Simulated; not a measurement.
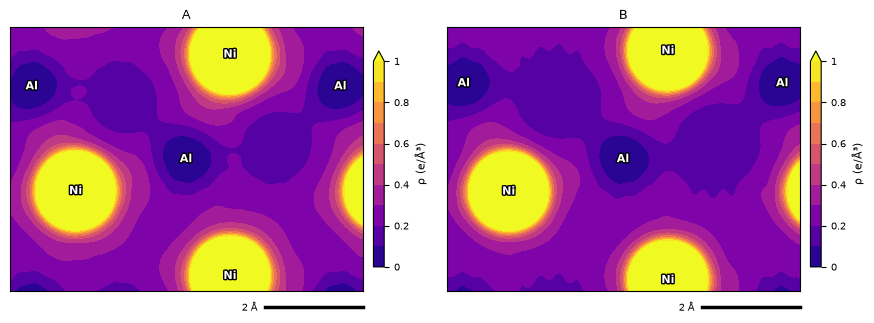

Al$_{3}$Ni. The valence charge density (pseudo) of two cells that differ in size, on the (010) plane of each (indices in the axes of the calculation cell), at one length scale and on one colour scale: B has 13.9 Å³ an atom and A 12.6.

Space group Pnma; a cell that goes back to a database of computed crystals (as listed there, or changed since), not necessarily the ambient phase; computed without spin polarisation.

Computed with DFT r2SCAN, scalar-relativistic, plane waves, PAW.

Core electrons are frozen (PAW), and the valence fields are smoothed inside the atomic spheres.

The larger cell:

```xyz
16
Lattice="6.5314 0.0000 0.0000 0.0000 7.2361 0.0000 0.0000 0.0000 4.7015" Properties=species:S:1:pos:R:3 pbc="T T T"
Al    0.0692    1.8090    4.3042
Al    1.1176    3.2060    1.7274
Al    1.1176    0.4120    1.7274
Al    2.1481    4.0300    4.0782
Al    4.3833    3.2060    0.6233
Al    5.4138    6.8240    2.9741
Al    4.3833    0.4120    0.6233
Al    5.4138    4.0300    2.9741
Al    2.1481    6.8240    4.0782
Al    3.3349    1.8090    2.7480
Al    6.4622    5.4270    0.3973
Al    3.1965    5.4270    1.9535
Ni    5.6866    1.8090    2.0831
Ni    2.4209    1.8090    0.2677
Ni    0.8448    5.4270    2.6184
Ni    4.1105    5.4270    4.4339
```

The smaller cell: a = 6.330 Å, b = 7.011 Å, c = 4.542 Å, α = 90.00°, β = 90.00°, γ = 90.00°.

Question: What does the compression do to the bonding and the properties?

Answer: From the larger cell to the smaller, the shortest Al–Ni contact goes from 2.40 to 2.32 Å, and the density at its midpoint from 0.37 to 0.41 e/Å³; the pressure goes from 4.1 to 21 GPa.

Of two timed runs behind this (r2SCAN fixed-volume relaxation; inputs of 16 atoms), the shorter took 96 s of wall time and the longer 1.7 min, on 4 threads of virtual AMD Turin (Zen 5). Launch command: `dft run input.yaml --threads 4 --pin off --max-ram 10240MiB --backend cpu --events-out ev --progress --plain --runs-dir out`. The hosts were shared with other jobs. The program was a development build.
